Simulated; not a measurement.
**Si$_{16}$ClO$_{31}$: single-point calculation (part 2 of 2)**

Continued. System: Si$_{16}$ClO$_{31}$ (defect cell, 48 atoms in the cell). Method: DFT PBE, scalar-relativistic, plane waves, PAW, spin-polarised; cutoff 420 eV, 1×2×1 k-mesh, Gaussian smearing of 0.05 eV, collinear spins. The structure derives from an entry of the Crystallography Open Database.

Log, continued:
```
--- Forces (eV/Å), atoms counted from 1 ---
  atom   1  Si     0.00999207     0.00306655     0.01018456
  atom   2  Si    -0.00122891    -0.00211857    -0.01299739
  atom   3  Si     0.00547430     0.01541448     0.03172334
  atom   4  Si    -0.01393607     0.00779687    -0.01314893
  atom   5  Si     0.00410727     0.00536887     0.00391940
  atom   6  Si    -0.00780580    -0.01097494     0.00064947
  atom   7  Si     0.00566323     0.01818586     0.00402707
  atom   8  Si     0.00964938    -0.03409240     0.00468037
  atom   9  Si    -0.00962249    -0.00820693     0.00007617
  atom  10  Si     0.00013403    -0.00805307     0.03249397
  atom  11  Si    -0.00371339     0.00816653    -0.00051465
  atom  12  Si     0.00677805    -0.00726606    -0.01690655
  atom  13  Si     0.00244798     0.00796887     0.02372294
  atom  14  Si    -0.01866198    -0.00022889    -0.02643752
  atom  15  Si     0.00217538     0.01395907     0.00301763
  atom  16  Si    -0.00286170    -0.00612989    -0.00599718
  atom  17  Cl     0.01079679     0.02034620    -0.00127766
  atom  18  O      0.00086840     0.00258572    -0.00150439
  atom  19  O     -0.00143461    -0.00446196    -0.00318965
  atom  20  O      0.00368554    -0.01088382     0.00479145
  atom  21  O     -0.00791925    -0.00966676    -0.00657870
  atom  22  O     -0.00401354     0.00212196    -0.01109992
  atom  23  O      0.00209247    -0.01693481     0.01318468
  atom  24  O      0.00604337     0.00423868     0.00220981
  atom  25  O      0.00637128     0.00554026    -0.00169188
  atom  26  O     -0.00543598     0.01903868     0.00147170
  atom  27  O      0.00526093    -0.01145717     0.00716870
  atom  28  O     -0.00231225     0.01738364    -0.02106731
  atom  29  O     -0.00866310    -0.03767053    -0.01701501
  atom  30  O     -0.00116384    -0.02237633    -0.04938686
  atom  31  O     -0.00078569     0.00111396     0.00296182
  atom  32  O     -0.00529045     0.01115588     0.01664675
  atom  33  O     -0.00476380    -0.01114358     0.00768654
  atom  34  O      0.00666327    -0.00069207    -0.00000936
  atom  35  O      0.00883744     0.00373705     0.00574526
  atom  36  O      0.01077530     0.00346323     0.00214167
  atom  37  O      0.00286516     0.00750094    -0.00145064
  atom  38  O     -0.00760690     0.01541317    -0.00791546
  atom  39  O     -0.00505286    -0.00546777     0.00194061
  atom  40  O      0.01305377     0.00098626     0.00476818
  atom  41  O      0.00352876     0.00125538    -0.00102820
  atom  42  O     -0.01207197     0.00594835     0.00462185
  atom  43  O      0.00148083    -0.00059701     0.00144005
  atom  44  O     -0.01890975     0.02229747    -0.00162103
  atom  45  O     -0.00176956    -0.00567773    -0.00744024
  atom  46  O      0.01081501    -0.00261486     0.01284977
  atom  47  O      0.00040754    -0.00666749     0.00075580
  atom  48  O      0.00502277    -0.00066988     0.00340229
  max |Σ_I F_I| component: 3.36e-5 eV/Å
--- Band table (eV) ---
  k-point 0 ↑: bands = ["-19.1533", "-18.7783", "-18.7558", "-18.7008", "-18.6050", "-18.2873", "-18.2726", "-18.2654", "-18.2425", "-18.2148", "-18.0141", "-17.7881", "-17.7046", "-17.6798", "-17.5504", "-17.2888", "-17.2629", "-17.2151", "-17.1801", "-17.1662", "-17.1559", "-17.1410", "-17.1082", "-17.1000", "-17.0984", "-17.0862", "-17.0760", "-17.0611", "-17.0209", "-16.9946", "-16.9915", "-13.4447", "-8.9918", "-8.2263", "-8.1049", "-7.9451", "-7.7391", "-7.3271", "-7.1708", "-7.0941", "-7.0517", "-6.7925", "-6.6511", "-6.1763", "-6.1361", "-5.9385", "-5.8150", "-5.4200", "-5.3374", "-5.2663", "-5.1324", "-5.0815", "-5.0141", "-4.9977", "-4.9662", "-4.9198", "-4.8917", "-4.7533", "-4.6674", "-4.5764", "-4.5266", "-4.4856", "-4.3607", "-3.7239", "-3.4457", "-3.3208", "-3.2669", "-3.1409", "-3.0502", "-3.0081", "-2.8376", "-2.6448", "-2.5943", "-2.5585", "-2.5070", "-2.4640", "-2.4345", "-2.2869", "-2.2857", "-2.2076", "-2.1522", "-2.0840", "-2.0442", "-1.9864", "-1.9252", "-1.8808", "-1.8393", "-1.7802", "-1.7326", "-1.6855", "-1.6504", "-1.6035", "-1.5703", "-1.5631", "-1.5361", "-1.4667", "-1.4247", "-1.4104", "-1.3859", "-1.3143", "-1.2938", "-1.2824", "-1.1965", "-1.1774", "-1.1235", "-1.0488", "-1.0253", "-0.9555", "-0.9084", "-0.8708", "-0.8295", "-0.8046", "-0.7480", "-0.6989", "-0.6499", "-0.6339", "-0.5691", "-0.4285", "-0.3753", "-0.3093", "-0.2690", "-0.2518", "-0.1907", "-0.1393", "-0.0823", "-0.0635", "-0.0009", "0.0711", "3.0838", "5.8925", "7.0563", "7.6241", "7.6477", "7.7331", "7.9224", "8.0002", "8.4309", "8.6313", "8.6864", "8.8119", "8.8919", "8.9242", "8.9743", "9.0574", "9.1523", "9.2052", "9.3038"]
  k-point 1 ↑: bands = ["-19.0229", "-18.9887", "-18.7015", "-18.6889", "-18.5539", "-18.4933", "-18.2775", "-18.2684", "-18.2402", "-18.0895", "-17.9198", "-17.8824", "-17.7170", "-17.5714", "-17.4106", "-17.3875", "-17.2688", "-17.2435", "-17.2102", "-17.1741", "-17.1594", "-17.1457", "-17.1157", "-17.1025", "-17.0959", "-17.0852", "-17.0767", "-17.0549", "-17.0223", "-16.9977", "-16.9969", "-13.4427", "-8.5874", "-8.5522", "-8.1795", "-8.0811", "-7.7594", "-7.6165", "-7.2176", "-7.0763", "-6.8289", "-6.6309", "-6.4197", "-6.3289", "-6.0582", "-5.8607", "-5.6493", "-5.5923", "-5.2261", "-5.1877", "-5.1407", "-5.0903", "-5.0644", "-5.0240", "-4.9969", "-4.9485", "-4.8811", "-4.7781", "-4.6647", "-4.6303", "-4.5737", "-4.5257", "-4.4043", "-3.7325", "-3.4249", "-3.3794", "-3.2872", "-3.1252", "-3.0746", "-2.9942", "-2.6985", "-2.6759", "-2.6075", "-2.5624", "-2.5457", "-2.4355", "-2.3568", "-2.3025", "-2.2526", "-2.2075", "-2.1814", "-2.1550", "-2.0771", "-2.0262", "-1.9743", "-1.8466", "-1.8319", "-1.7949", "-1.7731", "-1.6924", "-1.6398", "-1.6092", "-1.5484", "-1.5328", "-1.5206", "-1.4679", "-1.4349", "-1.4118", "-1.3887", "-1.3175", "-1.2733", "-1.2511", "-1.2103", "-1.1675", "-1.1436", "-1.1146", "-1.0361", "-1.0051", "-0.9041", "-0.8736", "-0.8234", "-0.7331", "-0.6833", "-0.6442", "-0.5837", "-0.5648", "-0.5332", "-0.4300", "-0.3932", "-0.3696", "-0.3155", "-0.3067", "-0.2336", "-0.1761", "-0.1178", "-0.0118", "0.0397", "0.0800", "3.1210", "6.5086", "6.7801", "7.2476", "7.8466", "7.8887", "8.0028", "8.2314", "8.3741", "8.3961", "8.4698", "8.7114", "8.7844", "8.8878", "8.9352", "8.9781", "9.0357", "9.1897", "9.1956"]
  k-point 0 ↓: bands = ["-19.1489", "-18.7751", "-18.7504", "-18.6962", "-18.5927", "-18.2827", "-18.2669", "-18.2590", "-18.2322", "-18.2071", "-17.9864", "-17.7790", "-17.6946", "-17.6643", "-17.5212", "-17.2854", "-17.2579", "-17.2142", "-17.1783", "-17.1637", "-17.1539", "-17.1384", "-17.1065", "-17.0989", "-17.0922", "-17.0823", "-17.0619", "-17.0524", "-16.9985", "-16.9718", "-16.9182", "-13.3518", "-8.9853", "-8.2140", "-8.0931", "-7.9351", "-7.7301", "-7.3060", "-7.1650", "-7.0828", "-7.0301", "-6.7851", "-6.6259", "-6.1562", "-6.1238", "-5.9202", "-5.7988", "-5.4126", "-5.3312", "-5.2596", "-5.1282", "-5.0741", "-5.0027", "-4.9928", "-4.9572", "-4.9161", "-4.8779", "-4.7383", "-4.6644", "-4.5701", "-4.5023", "-4.4807", "-4.3167", "-3.6789", "-3.4180", "-3.2661", "-3.1905", "-3.1327", "-3.0096", "-2.9850", "-2.8160", "-2.6050", "-2.5789", "-2.5452", "-2.5025", "-2.4592", "-2.4226", "-2.2732", "-2.2611", "-2.2021", "-2.1483", "-2.0694", "-2.0264", "-1.9505", "-1.8942", "-1.8667", "-1.8306", "-1.7691", "-1.7253", "-1.6799", "-1.6399", "-1.5973", "-1.5619", "-1.5299", "-1.5132", "-1.4538", "-1.4151", "-1.4042", "-1.3753", "-1.3024", "-1.2822", "-1.2754", "-1.1797", "-1.1567", "-1.1147", "-1.0328", "-1.0194", "-0.9412", "-0.8995", "-0.8550", "-0.8172", "-0.7961", "-0.7325", "-0.6810", "-0.6402", "-0.6252", "-0.5590", "-0.3940", "-0.3663", "-0.2776", "-0.2560", "-0.2358", "-0.1824", "-0.1233", "-0.0756", "-0.0330", "0.0144", "0.0862", "4.6323", "6.0256", "7.1251", "7.6441", "7.7258", "7.7489", "8.0279", "8.2494", "8.5292", "8.6362", "8.7520", "8.8452", "8.9064", "8.9454", "9.0111", "9.0637", "9.1796", "9.2188", "9.3183"]
  k-point 1 ↓: bands = ["-19.0211", "-18.9823", "-18.6952", "-18.6788", "-18.5520", "-18.4863", "-18.2720", "-18.2587", "-18.2331", "-18.0725", "-17.9099", "-17.8518", "-17.7092", "-17.5523", "-17.4049", "-17.3769", "-17.2618", "-17.2400", "-17.2092", "-17.1717", "-17.1561", "-17.1443", "-17.1131", "-17.1005", "-17.0928", "-17.0786", "-17.0562", "-17.0506", "-16.9978", "-16.9867", "-16.9184", "-13.3499", "-8.5835", "-8.5458", "-8.1690", "-8.0568", "-7.7528", "-7.6064", "-7.1995", "-7.0501", "-6.8179", "-6.6199", "-6.3995", "-6.3129", "-6.0447", "-5.8443", "-5.6423", "-5.5788", "-5.2219", "-5.1847", "-5.1346", "-5.0841", "-5.0589", "-5.0135", "-4.9846", "-4.9384", "-4.8674", "-4.7679", "-4.6594", "-4.6277", "-4.5712", "-4.5143", "-4.3456", "-3.6990", "-3.3790", "-3.3417", "-3.2019", "-3.1104", "-3.0322", "-2.9750", "-2.6957", "-2.6153", "-2.6006", "-2.5565", "-2.5104", "-2.4249", "-2.3367", "-2.2971", "-2.2422", "-2.1957", "-2.1677", "-2.1430", "-2.0658", "-2.0155", "-1.9437", "-1.8302", "-1.8241", "-1.7851", "-1.7663", "-1.6721", "-1.6291", "-1.5941", "-1.5356", "-1.5251", "-1.5087", "-1.4568", "-1.4218", "-1.3918", "-1.3611", "-1.2983", "-1.2686", "-1.2422", "-1.2028", "-1.1605", "-1.1341", "-1.0982", "-1.0188", "-0.9842", "-0.8951", "-0.8493", "-0.8071", "-0.7295", "-0.6796", "-0.6377", "-0.5725", "-0.5502", "-0.5115", "-0.4103", "-0.3901", "-0.3597", "-0.3111", "-0.2951", "-0.2044", "-0.1311", "-0.0971", "0.0045", "0.0480", "0.0946", "4.7400", "6.5490", "6.8429", "7.3176", "7.9062", "7.9692", "8.1740", "8.2802", "8.4146", "8.4493", "8.5238", "8.7378", "8.7876", "8.8978", "8.9739", "9.0704", "9.0978", "9.1971", "9.2013"]
--- Löwdin populations: 48 sites ---
  site symbol       q [e]    m [muB]
     0     Si      2.6768     0.6364
     1     Si      2.2018     0.0002
     2     Si      2.2001     0.0010
     3     Si      2.1993     0.0007
     4     Si      2.2045     0.0008
     5     Si      2.1949     0.0018
     6     Si      2.2124     0.0120
     7     Si      2.2039     0.0004
     8     Si      2.2141     0.0038
     9     Si      2.2000     0.0009
    10     Si      2.2011     0.0003
    11     Si      2.2245     0.0037
    12     Si      2.2141     0.0051
    13     Si      2.3694     0.0126
    14     Si      2.2038     0.0006
    15     Si      2.1988     0.0001
    16     Cl      7.1486     0.0786
    17      O      6.7939     0.0001
    18      O      6.7967     0.0020
    19      O      6.7925     0.0001
    20      O      6.7918     0.0010
    21      O      6.7942     0.0004
    22      O      6.7929     0.0016
    23      O      6.7888     0.0001
    24      O      6.7925     0.0023
    25      O      6.7964     0.0019
    26      O      6.7907     0.0000
    27      O      6.7915     0.0000
    28      O      6.7800     0.0420
    29      O      6.7813     0.0036
    30      O      6.7957     0.0001
    31      O      6.7940     0.0000
    32      O      6.7627     0.0860
    33      O      6.7864     0.0002
    34      O      6.7852     0.0000
    35      O      6.7841     0.0007
    36      O      6.7853     0.0002
    37      O      6.7733     0.0087
    38      O      6.7853    -0.0001
    39      O      6.7854     0.0000
    40      O      6.7785     0.0001
    41      O      6.7654     0.0328
    42      O      6.7789    -0.0000
    43      O      6.7794     0.0001
    44      O      6.7810    -0.0001
    45      O      6.7736     0.0000
    46      O      6.7782     0.0014
    47      O      6.7805     0.0000
  spilling = 0.013992 (of n_electrons = 257.000000)
--- Band densities, each state counted as filled ---
  window                                       electrons  max residual (eV)  cut levels
  e_range: [-1.36, -0.75]            1.000000 + 0.000000             2.2e-6           0
  e_range: [0.75, 1.36]              0.000000 + 1.000000             1.1e-4           0
  e_range: [-0.82, -0.73]            1.000000 + 0.000000             2.2e-6           0
  e_range: [0.73, 0.89]              0.000000 + 1.000000             1.1e-4           0
  e_range: [1.99, 2.7]               1.000000 + 1.000000             2.0e-4           0
```

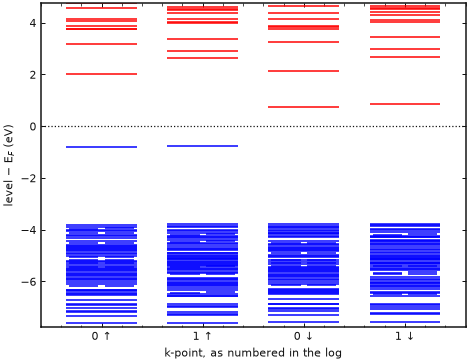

*Kohn–Sham levels near the Fermi level (dotted) at the few k-points that the log prints; levels within 0.02 eV of each other stand side by side.*

Among these points the highest filled and lowest empty levels are 1.51 eV apart, which is the gap on the mesh.

Summary:

| quantity | value |
| --- | --- |
| outcome | converged |
| electrons treated | 257 |
| free energy | −28893.9131 eV |
| Fermi energy | 3.877 eV |
| gap on the k-point mesh | 1.51 eV |
| net moment of the cell | 1.00 μB |
| integrated absolute moment | 1.05 μB |
| largest force (length of the vector) | 0.054 eV/Å |
| hardware | 4 threads of Arm Neoverse V1, 24 GiB of memory available, shared host |
| wall time | 16 s (CPU time 59 s) |
| peak memory | 2.2 GiB |

Notes on the run: no lower state was ruled out. The mesh needn't hold the band edges, so the true gap of this method can differ. The k-point mesh may be coarse for a cell of this size, so the results may not be converged.
